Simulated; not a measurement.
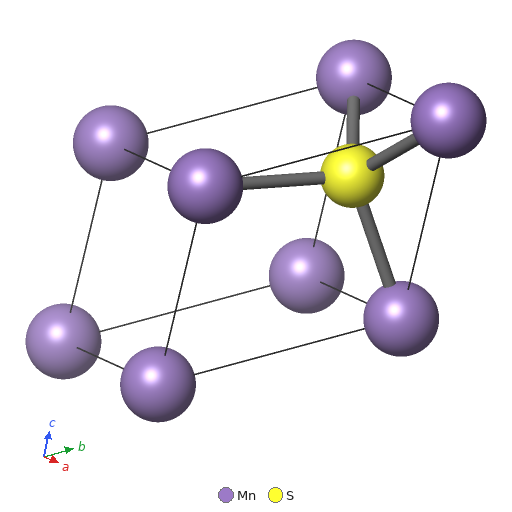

System: MnS, space group F-43m (No. 216). The picture shows the cell.

Input of the run:
```
crystal:
  lattice:
    - [0.0, 2.8, 2.8]
    - [2.8, 0.0, 2.8]
    - [2.8, 2.8, 0.0]
  atoms:
    - { symbol: Mn, position: [0.0, 0.0, 0.0], spin: 4.45 }
    - { symbol: S, position: [0.75, 0.75, 0.75] }
basis:
  ecutwfc: 420
  ecutrho_ratio: 4
kpoints:
  mp_grid: { grid: [10, 10, 10] }
  band_path:
    path:
      - [[0.0, 0.0, 0.0], [-0.5, -0.5, 0.0], [-0.375, -0.375, 0.25]]
      - [[-0.375, 0.0, 0.375], [0.0, 0.0, 0.0], [0.0, 0.0, 0.5], [-0.5, -0.25, 0.25], [-0.5, -0.5, 0.0]]
    npoints: 6
hamiltonian:
  xc: lda
scf:
  occupations: { method: gaussian, width: 0.05 }
  lower_state_search: "off"
output:
  forces: true
  stress: true
  eigenvalues: true
  populations: true
  eigenstates:
    nscf_kmesh: { grid: [10, 10, 10] }
    top_band: c30
    exchange_couplings: { magnetic: [{ site: 0 }], antisymmetric: true }
    magnetocrystalline_anisotropy: {}
magnetization:
  spin_polarized: true
checkpoint:
  read: start.run
  write: ck
  compress: false
  write_wavefunctions: false
  write_every: 100000
```

Command:
```bash
dft run input.yaml --threads 4 --pin off --max-ram 9216MiB --backend cpu --events-out ev --progress --plain --runs-dir out
```

How it was computed, with an electronic-structure code: plane-wave density functional theory, PAW datasets, Gaussian smearing 0.05 eV: exchange couplings of a collinear magnet by the force theorem, energy is minus the sum of J e_i.e_j over ordered pairs of unit vectors (each pair twice, positive J parallel); DM vectors, first order in spin-orbit coupling, for the partner in the cell given. Level: LDA, collinear spin. The state reached is ferromagnetic.

```
    setting     value
    PAW set    soft_2
wave cutoff    420 eV
     k mesh  10×10×10
```

Describe the result: the exchange couplings J of atom 1 (Mn) to its nearest 10 shells of magnetic neighbours. The cases: 3.96 Å; 5.60 Å; 6.86 Å; 7.92 Å; 8.85 Å; 9.70 Å; 10.48 Å; 11.20 Å; 11.88 Å 1; 11.88 Å 2.

The nearest shell has J = −32 meV, which favours antiparallel moments. The least value, −32.0 meV, is that of 3.96 Å, and the largest, 9.1 meV, that of 5.60 Å. In rising order: 3.96 Å (−32.0), 11.20 Å (−1.5), 11.88 Å 1 (−0.5), 9.70 Å (−0.3), 8.85 Å (−0.1), 11.88 Å 2 (0.0), 10.48 Å (0.1), 7.92 Å (0.4), 6.86 Å (1.1), 5.60 Å (9.1), in meV. The number of such neighbours is 12 for 3.96 Å, 6 for 5.60 Å, 24 for 6.86 Å, 12 for 7.92 Å, 24 for 8.85 Å, 8 for 9.70 Å, 48 for 10.48 Å, 6 for 11.20 Å, 24 for 11.88 Å 1 and 12 for 11.88 Å 2. The partner atom is 1 in every case.

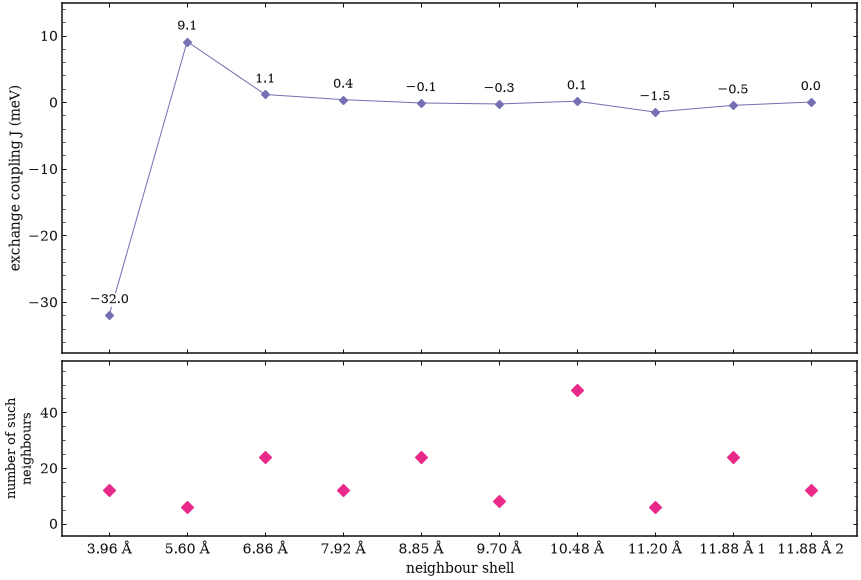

Note: couplings not converged in the mesh; not tested for a lower state.

Timing: a run of the calculation behind this (2 atoms in its input, 2 SCF iterations) took 2.6 min of wall time on 4 threads of Arm Neoverse N1, with a peak memory of 1.6 GiB. The host was shared, and the program was a development build.
